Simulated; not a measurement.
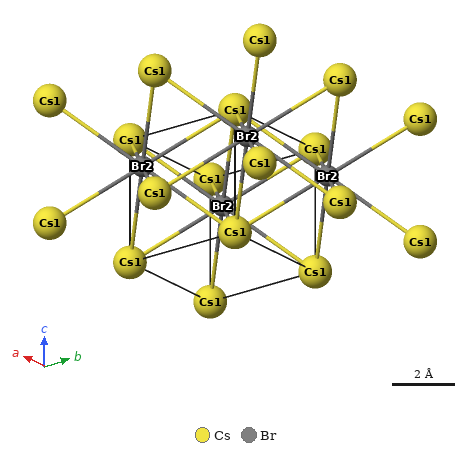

**Figure 1.** The structure as given in the input (ball-and-stick view of the cell of the calculation, repeated 2 × 2 × 1, seen at an oblique angle; atoms are numbered from 1 in the order of the input).

# Two runs on CsBr

System: CsBr (2 atoms in the cell).
Method of run A: Kohn-Sham DFT of a periodic cell, LDA, all-electron LAPW, scalar-relativistic, no spin polarisation.

The structure derives from a Materials Project entry. Text and figures count atoms from 1; the logs count them from 0 in places.

Input file, run A:
```yaml
crystal:
  lattice:
    - [4.32562222, 0.0, 0.0]
    - [0.0, 4.32562222, 0.0]
    - [0.0, 0.0, 4.32562222]
  atoms:
    - { symbol: Cs, position: [0.0, 0.0, 0.0] }
    - { symbol: Br, position: [0.5, 0.5, 0.5] }
kpoints:
  mp_grid: { grid: [6, 6, 6] }
scf:
  occupations: { method: fermi_dirac, width: 0.05 }
hamiltonian:
  xc: lda
  pseudopotentials: { kind: all_electron, lapw: { basis_error: 0.001 } }
output:
  forces: true
  stress: true
relax:
  f_tol: 0.02
  max_steps: 60
  cell: {}
```

Launched with:
```bash
dft run input.yaml --threads 1 --pin off --max-ram 3072MiB --backend cpu --events-out ev --progress --plain --runs-dir out
```

Hardware: 1 thread of Arm Neoverse V2, 24 GiB of memory available, shared host.

Output, shortened to warnings, some set-up lines, iterations and results (run A):
```
Basis set: ecut = 106.25503155941382 eV, 203 PW (Γ), exchange–correlation at level 2
Symmetry: 48 space group operations
k-points: 20 of 216
Initial density: superposition of atomic densities (chi_scale 0.1, normalization cell, long waves kept (reshape's long-wave potential 0.00 eV rms))
[...]
SCF iter   1: F=—  HF=-282559.641133 eV  |F-HF|=—  |Δ(HF+E_count)|=         —  Δρ=1.18e-2  dr2=3.58e-1  ethr=7.45e-4  ⟨swp⟩=2.6  Hψ=3477  notcnv=0
SCF iter   2: F=—  HF=-282559.398937 eV  |F-HF|=—  |Δ(HF+E_count)|=   2.42e-1  Δρ=5.50e-3  dr2=8.59e-2  ethr=7.45e-4  ⟨swp⟩=2.5  Hψ=1996  notcnv=0
SCF iter   3: F=—  HF=-282559.382851 eV  |F-HF|=—  |Δ(HF+E_count)|=   1.61e-2  Δρ=3.41e-3  dr2=3.43e-2  ethr=1.79e-4  ⟨swp⟩=2.0  Hψ=1865  notcnv=0
SCF iter   4: F=—  HF=-282559.377436 eV  |F-HF|=—  |Δ(HF+E_count)|=   5.41e-3  Δρ=7.43e-4  dr2=1.58e-3  ethr=3.28e-6  ⟨swp⟩=2.0  Hψ=3067  notcnv=0
SCF iter   5: F=—  HF=-282559.376458 eV  |F-HF|=—  |Δ(HF+E_count)|=   9.77e-4  Δρ=1.97e-4  dr2=3.95e-5  ethr=3.28e-6  ⟨swp⟩=2.0  Hψ=1882  notcnv=0
[... 28 lines ...]
relax step   4: F+E_penalty+E_count = -282559.44699983 eV  Δ(F+E_penalty+E_count) = -3.850e-3 eV  max|allowed force component| = 4.109e-31 eV/Å  Δτ_max = 0.0000 Å  P = -0.007 …
SCF iter   1: F=—  HF=-282559.447000 eV  |F-HF|=—  |Δ(HF+E_count)|=         —  Δρ=4.22e-7  dr2=1.45e-10  ethr=5.40e-11  ⟨swp⟩=9.2  Hψ=4672  notcnv=0  reapply=16
SCF iter   2: F=-282559.447000 eV  HF=-282559.447000 eV  |F-HF|=0.00e0  |Δ(HF+E_count)|=   9.26e-9  Δρ=2.88e-7  dr2=7.11e-11  ethr=3.30e-12 (applied; sched 1.00e-12)  …
SCF 5 converged in 2 iterations: F = -282559.447000 eV  dr2 = 7.11e-11
relax step   5: F+E_penalty+E_count = -282559.44699992 eV  Δ(F+E_penalty+E_count) = -9.779e-8 eV  max|allowed force component| = 2.630e-31 eV/Å  Δτ_max = 0.0000 Å  P = -0.007 …
basis re-selected at this cell: Δ(F+E_penalty+E_count) = -9.779e-8 eV, ΔP = +0.000 GPa vs the last step (what re-selecting the basis moved, after the strain that the cell walked since its last selection, with what the two solves' SCF thresholds leave and, on support functions, any second-order …
SCF converged after 2 iterations
Free energy (F): -282559.447000 eV
Harris-Foulkes:  -282559.447000 eV  (|F-HF|=0.00e0)
Internal energy: -282559.447000 eV  (E = F + TS)
E sigma→0 (E₀):  -282559.447000 eV
Fermi energy:    8.723947 eV
--- Per-component energies (eV) ---
  E_band       = -2958.398903
  E_kinetic    = 297611.194353
  E_xc         = -7495.998392
  E_electrostatic = -572674.642961  (all electrons and nuclei)
  E_smearing   = -0.000000  (= −TS)
  E_closure    = 0.000000  (closes the sum)
  E_atoms      = -282552.652419  (free atoms, spherical and without spin; not in F)
  Σ components = -282559.447000   (vs F -282559.447000, Δ=0.00e0)
  Basis errors (estimates in eV, not in F): energy 3.2e-4 per atom: plane waves 3.0e-4 (1.7e-4 summed), levels above the bands 2.9e-53, relativity 1.8e-9, radial functions 1.9e-5, core shells 4.0e-6; eigenvalues (radial functions only) 1.7e-5; not estimated: angular momenta, meshes, grids; target …
--- Forces (eV/Å), atoms counted from 1 ---
  atom   1  Cs    -0.00000000     0.00000000    -0.00000000
  atom   2  Br     0.00000000     0.00000000     0.00000000
  max |Σ_I F_I| component: 3.94e-31 eV/Å
--- Stress (GPa, compression-positive) ---
       -0.006923       0.000000       0.000000
        0.000000      -0.006923      -0.000000
        0.000000      -0.000000      -0.006923
  P = ⅓ Tr σ = -0.0069 GPa (-0.069 kbar)
--- Relaxed structure (4 steps of the walk, 4 accepted, 1 SCFs on fresh bases) ---
  F+E_penalty+E_count = -282559.44699992 eV   max|allowed force component| = 2.630e-31 eV/Å   (the final SCF, on the basis selected at the relaxed cell)
  cell:  # Å, volume = 70.9675 Å³
    - [4.140186534821324, 1.861732279574328e-33, -1.6691392851356043e-33]
    - [2.3753135980775903e-33, 4.140186534821324, 1.2839532962581572e-34]
    - [-1.6691392851356043e-33, 1.2839532962581572e-34, 4.140186534821325]
  atoms:
    - { symbol: Cs, position: [4.2181385304215e-47, 1.855156944704411e-36, -1.1130941668245868e-35] }
[...]
```

Run B used a changed input.

The two runs side by side:

| quantity | run A | run B |
| --- | --- | --- |
| outcome | converged | converged |
| free energy per atom (eV) | −141279.7235 | −141415.0831 |
| pressure (GPa) | −0.01 | 0.05 |
| volume per atom (Å³) | 35.48 | 47.73 |
| largest force (eV/Å) | 0.000 | 0.000 |
| SCF iterations | 28 | 28 |
| irreducible k-points | 20 | 20 |
| wall time (shared host) | 12 s | 13 s |

What was changed in the input?

The change (lines with − go, lines with + come):
```diff
-  xc: lda
+  xc: rpbe
```

The total energies belong to different methods, so their difference says nothing on which is more stable or more accurate. The volume per atom goes from 35.48 to 47.73 Å³. The functional changes from LDA to RPBE. The number of SCF iterations is the same.

Output, shortened to warnings, some set-up lines, iterations and results (run B):
```
Basis set: ecut = 106.93774414396951 eV, 203 PW (Γ), exchange–correlation at level 2
Symmetry: 48 space group operations
k-points: 20 of 216
Initial density: superposition of atomic densities (chi_scale 0.1, normalization cell, long waves kept (reshape's long-wave potential 0.00 eV rms))
[...]
SCF iter   1: F=—  HF=-282830.343777 eV  |F-HF|=—  |Δ(HF+E_count)|=         —  Δρ=1.29e-2  dr2=4.17e-1  ethr=8.69e-4  ⟨swp⟩=2.6  Hψ=3466  notcnv=0
SCF iter   2: F=—  HF=-282830.065187 eV  |F-HF|=—  |Δ(HF+E_count)|=   2.79e-1  Δρ=6.35e-3  dr2=1.12e-1  ethr=8.69e-4  ⟨swp⟩=2.8  Hψ=2006  notcnv=0
SCF iter   3: F=—  HF=-282830.067158 eV  |F-HF|=—  |Δ(HF+E_count)|=   1.97e-3  Δρ=3.66e-3  dr2=3.85e-2  ethr=2.32e-4  ⟨swp⟩=2.0  Hψ=1906  notcnv=0
SCF iter   4: F=—  HF=-282830.079935 eV  |F-HF|=—  |Δ(HF+E_count)|=   1.28e-2  Δρ=8.68e-4  dr2=2.12e-3  ethr=4.42e-6  ⟨swp⟩=2.0  Hψ=3130  notcnv=0
SCF iter   5: F=—  HF=-282830.081059 eV  |F-HF|=—  |Δ(HF+E_count)|=   1.12e-3  Δρ=2.00e-4  dr2=4.05e-5  ethr=4.42e-6  ⟨swp⟩=3.0  Hψ=2078  notcnv=0
[... 28 lines ...]
relax step   4: F+E_penalty+E_count = -282830.16622105 eV  Δ(F+E_penalty+E_count) = -2.078e-3 eV  max|allowed force component| = 2.979e-32 eV/Å  Δτ_max = 0.0000 Å  P = +0.046 …
SCF iter   1: F=—  HF=-282830.166228 eV  |F-HF|=—  |Δ(HF+E_count)|=         —  Δρ=6.93e-7  dr2=3.66e-10  ethr=6.55e-10  ⟨swp⟩=8.4  Hψ=3822  notcnv=0
SCF iter   2: F=-282830.166224 eV  HF=-282830.166224 eV  |F-HF|=7.16e-9  |Δ(HF+E_count)|=   4.10e-6  Δρ=4.51e-7  dr2=2.48e-10  ethr=4.04e-12 (applied; sched 1.00e-12)  …
SCF 5 converged in 2 iterations: F = -282830.166224 eV  dr2 = 2.48e-10
relax step   5: F+E_penalty+E_count = -282830.16622404 eV  Δ(F+E_penalty+E_count) = -2.984e-6 eV  max|allowed force component| = 2.850e-32 eV/Å  Δτ_max = 0.0000 Å  P = +0.046 …
basis re-selected at this cell: Δ(F+E_penalty+E_count) = -2.984e-6 eV, ΔP = +0.000 GPa vs the last step (what re-selecting the basis moved, after the strain that the cell walked since its last selection, with what the two solves' SCF thresholds leave and, on support functions, any second-order …
SCF converged after 2 iterations
Free energy (F): -282830.166224 eV
Harris-Foulkes:  -282830.166224 eV  (|F-HF|=7.16e-9)
Internal energy: -282830.166224 eV  (E = F + TS)
E sigma→0 (E₀):  -282830.166224 eV
Fermi energy:    5.973263 eV
--- Per-component energies (eV) ---
  E_band       = -3097.043527
  E_kinetic    = 297980.239903
  E_xc         = -7769.768198
  E_electrostatic = -573040.637929  (all electrons and nuclei)
  E_smearing   = -0.000000  (= −TS)
  E_closure    = 0.000000  (closes the sum)
  E_atoms      = -282824.537197  (free atoms, spherical and without spin; not in F)
  Σ components = -282830.166224   (vs F -282830.166224, Δ=0.00e0)
  Basis errors (estimates in eV, not in F): energy 3.3e-4 per atom: plane waves 2.6e-4 (1.4e-4 summed), levels above the bands 6.4e-49, relativity 6.4e-8, radial functions 6.8e-5, core shells 2.5e-7; eigenvalues (radial functions only) 1.5e-5; not estimated: angular momenta, meshes, grids; target …
--- Forces (eV/Å), atoms counted from 1 ---
  atom   1  Cs    -0.00000000     0.00000000    -0.00000000
  atom   2  Br     0.00000000     0.00000000     0.00000000
  max |Σ_I F_I| component: 4.16e-32 eV/Å
--- Stress (GPa, compression-positive) ---
        0.045642       0.000000      -0.000000
        0.000000       0.045642      -0.000000
       -0.000000      -0.000000       0.045642
  P = ⅓ Tr σ = 0.0456 GPa (0.456 kbar)
--- Relaxed structure (4 steps of the walk, 4 accepted, 1 SCFs on fresh bases) ---
  F+E_penalty+E_count = -282830.16622404 eV   max|allowed force component| = 2.850e-32 eV/Å   (the final SCF, on the basis selected at the relaxed cell)
  cell:  # Å, volume = 95.4578 Å³
    - [4.570220460918202, -2.2469182684517757e-34, 1.2839532962581573e-33]
    - [2.888894916580852e-34, 4.570220460918203, -2.5679065925163143e-34]
    - [7.703719777548943e-34, -5.135813185032629e-34, 4.570220460918202]
  atoms:
    - { symbol: Cs, position: [-3.339282500470197e-35, 1.855156944709051e-36, 7.420627778830087e-36] }
    - { symbol: Br, position: [0.5, 0.5, 0.5] }
```
